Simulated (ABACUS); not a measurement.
## Ta: geometry relaxation (part 4 of 4)

The same run, continued: Ta (Fm-3m, 1 atom in the cell); Kohn-Sham DFT of a periodic cell, PBE, PseudoDojo NC SR 0.4.1 PBE standard, no spin polarisation (ABACUS 3.10.1); cutoff 1360.57 eV, 8×8×8 k-mesh, fermi-dirac of 0.05 eV. The structure derives from an entry of the Crystallography Open Database. It belongs to a series of runs on one base structure; here: pressure_kbar = 200.

Geometry of the input (Å; fractional positions):
```
0.0000  2.1100  2.1100
2.1100  0.0000  2.1100
2.1100  2.1100  0.0000
Ta 0.0000  0.0000  0.0000
```

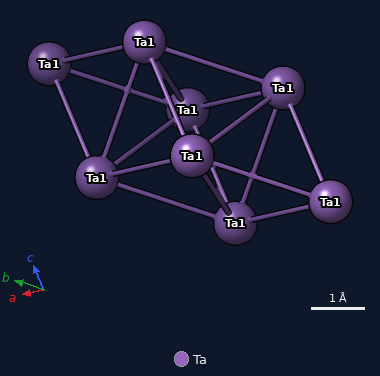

**Figure 1.** The geometry at step 4 of the log (ball-and-stick view of the cell of the calculation, seen at an oblique angle; atoms are numbered from 1 in the order of the input).

What the program printed, continued
```
----------------------------------------------------------
     Energy           Rydberg                 eV
----------------------------------------------------------
 E_KohnSham     -130.1788266756      -1771.1738017428
 E_Harris       -130.2620752433      -1772.3064566143
 E_Fermi        1.4471761931         19.6898422365
----------------------------------------------------------

[... 3 further cycles ...]
 LCAO ALGORITHM --------------- ION=   9  ELEC=   5--------------------------------

 Density error is 0.000000068440
----------------------------------------------------------
     Energy           Rydberg                 eV
----------------------------------------------------------
 E_KohnSham     -130.1788589679      -1771.1742411020
 E_KS(sigma->0) -130.1782721824      -1771.1662574758
 E_Harris       -130.1788583741      -1771.1742330222
 E_band         -6.9609919858        -94.7091547389
 E_one_elec     -14.8855141962       -202.5278107280
 E_Hartree      14.1955066917        193.1397770040
 E_xc           -29.6649739204       -403.6126763390
 E_Ewald        -99.8227039720       -1358.1575637866
 E_entropy(-TS) -0.0011735710        -0.0159672525
 E_descf        0.0000000000         0.0000000000
 E_exx          0.0000000000         0.0000000000
 E_Fermi        1.4450735969         19.6612349467
----------------------------------------------------------

 charge density convergence is achieved
 final etot is -1771.17424110203 eV
 EFERMI = 19.66123494667 eV

 STATE ENERGY(eV) AND OCCUPATIONS    NSPIN == 1
 1/29 kpoint (Cartesian) = 0.00000 0.00000 0.00000 (530 pws)
       1     -47.780714       0.003906
       2     -13.645783       0.003906
       3     -13.645783       0.003906
       4     -13.645783       0.003906
       5      11.237528       0.003906
       6      20.119089       0.000000
       7      20.119089       0.000000
       8      20.119089       0.000000
       9      23.459367       0.000000
      10      23.459367       0.000000
      11      31.994780       0.000000

 2/29 kpoint (Cartesian) = 0.09081 0.09081 0.09081 (531 pws)
       1     -47.762363       0.031250
       2     -13.854728       0.031250
       3     -13.671714       0.031250
       4     -13.671714       0.031250
       5      11.903681       0.031250
       6      19.584265       0.025731
       7      20.403664       0.000000
       8      20.403664       0.000000
       9      23.185265       0.000000
      10      23.185265       0.000000
      11      33.298122       0.000000

 3/29 kpoint (Cartesian) = 0.18162 0.18162 0.18162 (535 pws)
       1     -47.717802       0.031250
       2     -14.336735       0.031250
       3     -13.733627       0.031250
       4     -13.733627       0.031250
       5      13.463636       0.031250
       6      18.909228       0.031250
       7      20.561760       0.000000
       8      20.561760       0.000000
       9      23.469085       0.000000
      10      23.469085       0.000000
      11      32.524395       0.000000

 4/29 kpoint (Cartesian) = 0.27242 0.27242 0.27242 (533 pws)
       1     -47.672891       0.031250
       2     -14.790938       0.031250
       3     -13.794591       0.031250
       4     -13.794591       0.031250
       5      14.554450       0.031250
       6      19.630493       0.020283
       7      20.092261       0.000006
       8      20.092261       0.000006
       9      25.042567       0.000000
      10      25.042567       0.000000
      11      31.051184       0.000000

 5/29 kpoint (Cartesian) = 0.36323 0.36323 0.36323 (529 pws)
       1     -47.654190       0.015625
       2     -14.972020       0.015625
       3     -13.819558       0.015625
       4     -13.819558       0.015625
       5      14.724454       0.015625
       6      19.850451       0.000347
       7      19.850451       0.000347
       8      20.682652       0.000000
       9      26.067185       0.000000
      10      26.067185       0.000000
      11      30.936163       0.000000

 6/29 kpoint (Cartesian) = 0.00000 0.00000 0.18162 (534 pws)
       1     -47.756258       0.023438
       2     -13.849557       0.023438
       3     -13.717175       0.023438
       4     -13.717175       0.023438
       5      12.128109       0.023438
       6      19.216919       0.023434
       7      20.668226       0.000000
       8      20.668226       0.000000
       9      22.285485       0.000000
      10      23.773185       0.000000
      11      33.863738       0.000000

[... levels at 23 further k points ...]

 correction force for each atom along direction 1 is 0.000000
 correction force for each atom along direction 2 is 0.000000
 correction force for each atom along direction 3 is -0.000000
------------------------------------------------------------------------------------------
 TOTAL-FORCE (eV/Angstrom)
------------------------------------------------------------------------------------------
                       Ta1         0.0000000000         0.0000000000         0.0000000000
------------------------------------------------------------------------------------------

----------------------------------------------------------------
 TOTAL-STRESS (KBAR)
----------------------------------------------------------------
       199.5231630250         0.0000000000        -0.0000000000
         0.0000000000       199.5231630250         0.0000000000
        -0.0000000000         0.0000000000       199.5231630250
----------------------------------------------------------------
 TOTAL-PRESSURE: 199.523163 KBAR

 Largest gradient in force is 0.000000 eV/A.
 Threshold is 0.020000 eV/A.

 Largest gradient in stress is 0.476837 kbar.
 Threshold is 0.500000 kbar.

 Relaxation is converged!

 --------------------------------------------
 !FINAL_ETOT_IS -1771.1742411020336476 eV
 --------------------------------------------
```

File mulliken.txt
```
 8
CALCULATE THE MULLIkEN ANALYSIS FOR EACH ATOM
 Total charge:	13
Decomposed Mulliken populations
0                             Zeta of Ta              Spin 1
s                                      0              1.9985
s                                      1              1.0248
s                                      2             -0.0262
SUM OVER M+Zeta                                       2.9971

pz                                     0              2.0015
px                                     0              2.0046
py                                     0              2.0038
SUM OVER M                                            6.0099
pz                                     1              0.2236
px                                     1              0.1095
py                                     1              0.1198
SUM OVER M                                            0.4529
SUM OVER M+Zeta                                       6.4628

dz^2                                   0              0.9263
dxz                                    0              0.4582
dyz                                    0              0.5444
dx^2-y^2                               0              0.2691
dxy                                    0              1.2964
SUM OVER M                                            3.4944
dz^2                                   1             -0.0093
dxz                                    1             -0.0211
dyz                                    1             -0.0388
dx^2-y^2                               1             -0.0029
dxy                                    1             -0.0132
SUM OVER M                                           -0.0851
SUM OVER M+Zeta                                       3.4093

fz^3                                   0              0.0408
fxz^2                                  0              0.0098
fyz^2                                  0              0.0123
fzx^2-zy^2                             0              0.0030
fxyz                                   0              0.0363
fx^3-3*xy^2                            0              0.0096
f3yx^2-y^3                             0              0.0190
SUM OVER M                                            0.1308
SUM OVER M+Zeta                                       0.1308

SUM OVER M+Zeta+L                                    13.0000

Total Charge on atom:                 Ta             13.0000
```

Trajectory as extended XYZ (Å, eV, eV/Å), 9 frames, from step=0 to step=8
```
1
Lattice="0.0000 2.1100 2.1100 2.1100 0.0000 2.1100 2.1100 2.1100 0.0000" Properties=species:S:1:pos:R:3:forces:R:3 step=0 energy=-1771.27002 pressure_GPa=1.94
Ta    0.0000    0.0000    0.0000    0.0000   0.0000   0.0000
1
Lattice="0.0000 1.8866 1.8866 1.8866 0.0000 1.8866 1.8866 1.8866 0.0000" Properties=species:S:1:pos:R:3:forces:R:3 step=1 energy=-1769.69766 pressure_GPa=118.40
Ta    0.0000    0.0000    0.0000    0.0000   0.0000   0.0000
1
Lattice="0.0000 2.0869 2.0869 2.0869 0.0000 2.0869 2.0869 2.0869 0.0000" Properties=species:S:1:pos:R:3:forces:R:3 step=2 energy=-1771.24987 pressure_GPa=8.80
Ta    0.0000    0.0000    0.0000    0.0000   0.0000   0.0000
1
Lattice="0.0000 2.0602 2.0602 2.0602 0.0000 2.0602 2.0602 2.0602 0.0000" Properties=species:S:1:pos:R:3:forces:R:3 step=3 energy=-1771.19331 pressure_GPa=17.68
Ta    0.0000    0.0000    0.0000    0.0000   0.0000   0.0000
1
Lattice="0.0000 1.9734 1.9734 1.9734 0.0000 1.9734 1.9734 1.9734 0.0000" Properties=species:S:1:pos:R:3:forces:R:3 step=4 energy=-1770.72505 pressure_GPa=56.96
Ta    0.0000    0.0000    0.0000    0.0000   0.0000   0.0000
1
Lattice="0.0000 2.0885 2.0885 2.0885 -0.0000 2.0885 2.0885 2.0885 0.0000" Properties=species:S:1:pos:R:3:forces:R:3 step=5 energy=-1771.25204 pressure_GPa=8.31
Ta    0.0000    0.0000    0.0000    0.0000   0.0000   0.0000
1
Lattice="0.0000 2.0785 2.0785 2.0785 -0.0000 2.0785 2.0785 2.0785 0.0000" Properties=species:S:1:pos:R:3:forces:R:3 step=6 energy=-1771.23598 pressure_GPa=11.49
Ta    0.0000    0.0000    0.0000    0.0000   0.0000   0.0000
1
Lattice="0.0000 2.0464 2.0464 2.0464 -0.0000 2.0464 2.0464 2.0464 0.0000" Properties=species:S:1:pos:R:3:forces:R:3 step=7 energy=-1771.14964 pressure_GPa=22.65
Ta    0.0000    0.0000    0.0000    0.0000   0.0000   0.0000
1
Lattice="0.0000 2.0538 2.0538 2.0538 -0.0000 2.0538 2.0538 2.0538 0.0000" Properties=species:S:1:pos:R:3:forces:R:3 step=8 energy=-1771.17424 pressure_GPa=19.95
Ta    0.0000    0.0000    0.0000    0.0000   0.0000   0.0000
```

The PBE cell relaxation behind this needed 14 s of wall time on 4 MPI ranks of Intel Xeon 6975P-C (Granite Rapids). Launch command: `OMP_NUM_THREADS=1 mpirun -np 4 abacus > log`. The host was shared, so the time is rough.
